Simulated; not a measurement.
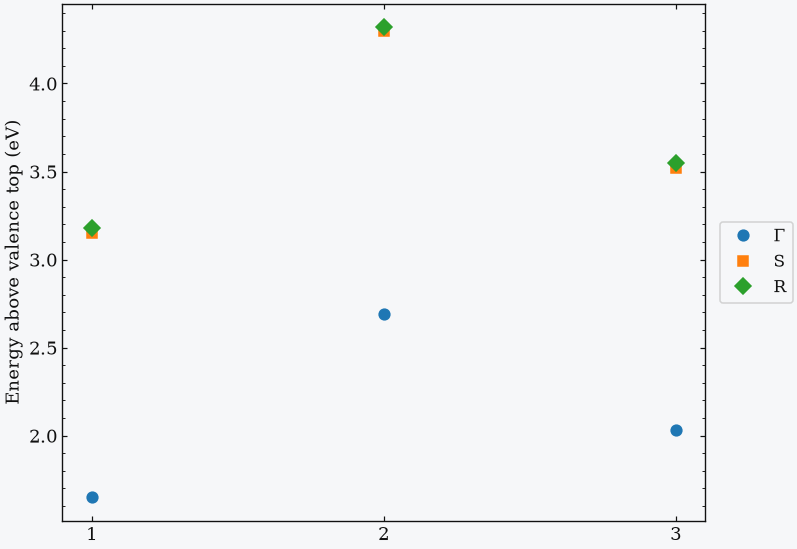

Lowest conduction level at each named k point, counted from the valence-band top at Γ, by several methods on one cell of HfNBr, space group Pmmn (No. 59), 6 atoms in the cell, relaxed with r2SCAN+rVV10, then under +5.99 % hydrostatic strain; a = 3.77 Å, b = 4.34 Å, c = 9.16 Å, α = 90.00°, β = 90.00°, γ = 90.00°. All runs are without spin-orbit coupling and carry no moments. The names follow the standardised cell of this lattice; in reduced coordinates of the cell that was run, S is (0.5, 0.5, 0) and R is (0.5, 0.5, 0.5). The cell is at −5 GPa in PBE.

### Which column is which method? They are r2SCAN, PBE and HSE06.

1 is PBE; 2 is HSE06; 3 is r2SCAN.

```
method  program  Γ (eV)  S (eV)  R (eV)
   PBE  unnamed    1.65    3.15    3.18
r2SCAN  unnamed    2.03    3.52    3.55
 HSE06  unnamed    2.69    4.30    4.32
```

### Does HSE06 shift these levels rigidly from PBE?

The shifts are +1.04 eV at Γ, +1.15 eV at S and +1.14 eV at R, and at points that aren't plotted +1.04 eV (Z), +1.18 eV (Y), +1.17 eV (T), +1.14 eV (X) and +1.15 eV (U): over the named points that both runs hold, a spread of 0.14 eV on a mean of 1.13 eV, so one shift describes them well.

Settings. PBE: built-in PAW set, 8×6×4 k mesh, 420 eV cutoff, Fermi-Dirac smearing of 0.02 eV. r2SCAN: built-in PAW set, 8×6×4 k mesh, 500 eV cutoff, fixed occupations. HSE06: built-in PAW set, 4×4×2 k mesh, 420 eV cutoff, fixed occupations.

Spin-orbit coupling is left out, which matters for Hf and Br. LDA, GGA and most meta-GGA functionals understate gaps. r2SCAN and HSE06: the PAW data sets were made with another functional. HSE06: the k mesh is thin for exact exchange. The names follow the standardised cell of this lattice; in reduced coordinates of the cell that was run, Z is (0, 0, 0.5), Y is (0, 0.5, 0), T is (0, 0.5, 0.5), X is (0.5, 0, 0) and U is (0.5, 0, 0.5).

Wall-clock times with 6 atoms in the input: PBE single point, 9.3 s; r2SCAN single point, 19 s; HSE06 single point, 90 s. They ran on 4 threads of Arm Neoverse V1. Launch command: `dft run input.yaml --threads 4 --pin off --max-ram 4608MiB --backend cpu --events-out ev --progress --plain --runs-dir out`. This isn't a like-for-like benchmark. The hosts were shared, so the times are rough. The program was a development build.
